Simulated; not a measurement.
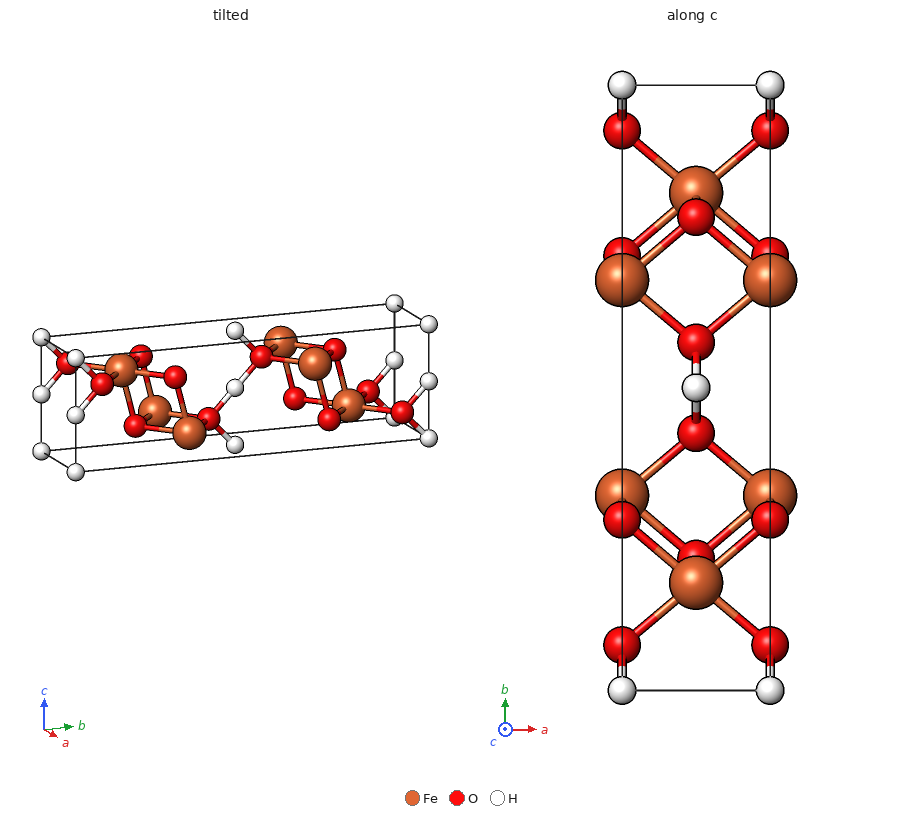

View slightly off an axis and along the c axis, drawn as a ball-and-stick model. Lines trace the edges of the conventional unit cell.

Size of the cell: a = 3.060 Å, b = 12.510 Å, c = 3.870 Å, α = 90.00°, β = 90.00°, γ = 90.00°.

### What is the formula unit?

FeHO$_{2}$. The cell holds 4 Fe, 4 H, 8 O, counting shared atoms by their share.

### Name the space group.

Cmcm (No. 63), with Fe on 4c, O on 4c, O on 4c and H on 4a.

### How is H coordinated?

Each H has two O in a linear arrangement at about 1.3 Å.

The model was built from a structure as deposited in the Crystallography Open Database. Earlier steps of the study may have refined or changed the cell and positions. It was the input of a calculation with the program.

At this level of theory the cell isn't at rest (compressed, at 5 GPa and force components up to 3.7 eV/Å), so its distances can differ from those at equilibrium, the more so the softer the solid.

Time and hardware: the run behind this (8 atoms in its input) took 12 s of wall time on 2 threads (processor not recorded). The program was a development build.
